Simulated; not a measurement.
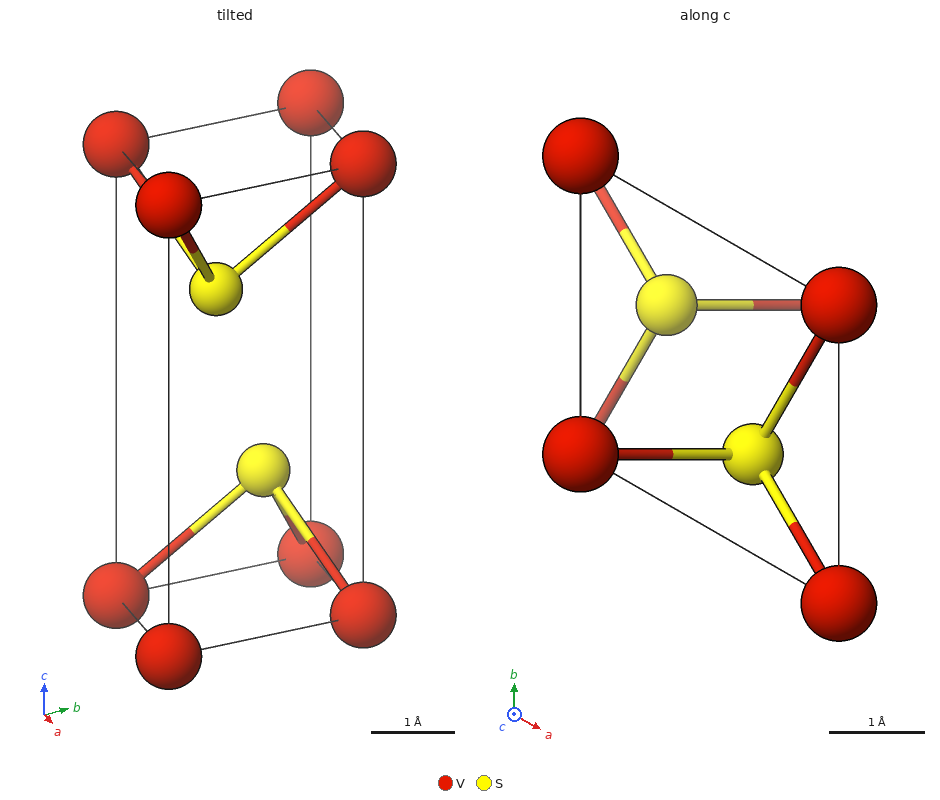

The crystal in a ball-and-stick representation, seen slightly off an axis and along the c axis. The conventional unit cell is drawn as a box. Cell: a = 3.14 Å, b = 3.14 Å, c = 5.61 Å, α = 90.00°, β = 90.00°, γ = 120.00°.

It goes back to a structure listed in the Materials Project. Earlier steps of the study may have refined or changed the cell and positions. It was the input of a calculation with the program.

**Notes on the structure:**

The structure is one of VS2. Symmetry: P-3m1 (No. 164), primitive hexagonal lattice. Among the common structure types it is cadmium iodide (CdI₂, 1T) type. Atoms per cell: 3 (1 V, 2 S). The V atoms are each bonded to six S in a distorted octahedral arrangement at about 2.3 Å. Each S has three V in a trigonal pyramidal arrangement at about 2.3 Å. Some metal-metal contacts may not be counted. The contacts within bonding distance build VS2 layers parallel to (001).

Results below were computed with an electronic-structure code, DFT PBEsol, scalar-relativistic, plane waves, PAW; the settings were 420 eV cutoff, the zone sampled with 18×18×8 points, Gaussian smearing of 0.1 eV, no spin polarisation.

**What is the band gap, if any?**

No gap: in this calculation bands cross the Fermi level.

**What net charge does each kind of atom have (Bader)?**

V +1.39 e; S -0.69 e.

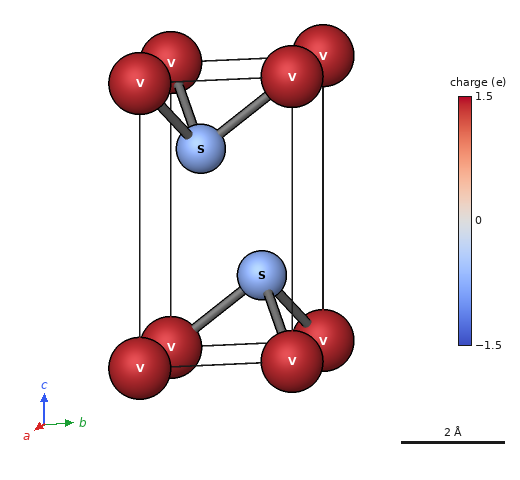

The atoms coloured by those charges. The run's cell of 3 atoms is drawn.

**Has the structure come to rest?**

No. The largest force is 0.17 eV/Å, on S. The pressure is -0.9 GPa, so the cell would contract.

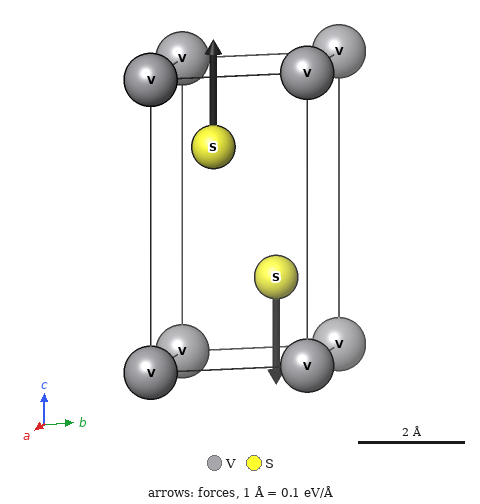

The forces as arrows. The run's cell of 3 atoms is drawn.

Time and hardware: the PBEsol single point behind this (3 atoms in its input) needed 60 s of wall time on one thread of Arm Neoverse V2, with a peak memory of 0.67 GiB. The command was `dft run input.yaml --threads 1 --pin off --max-ram 2560MiB --backend cpu --events-out ev --progress --plain --runs-dir out`. The host was shared, so the time is rough. The program was a development build.
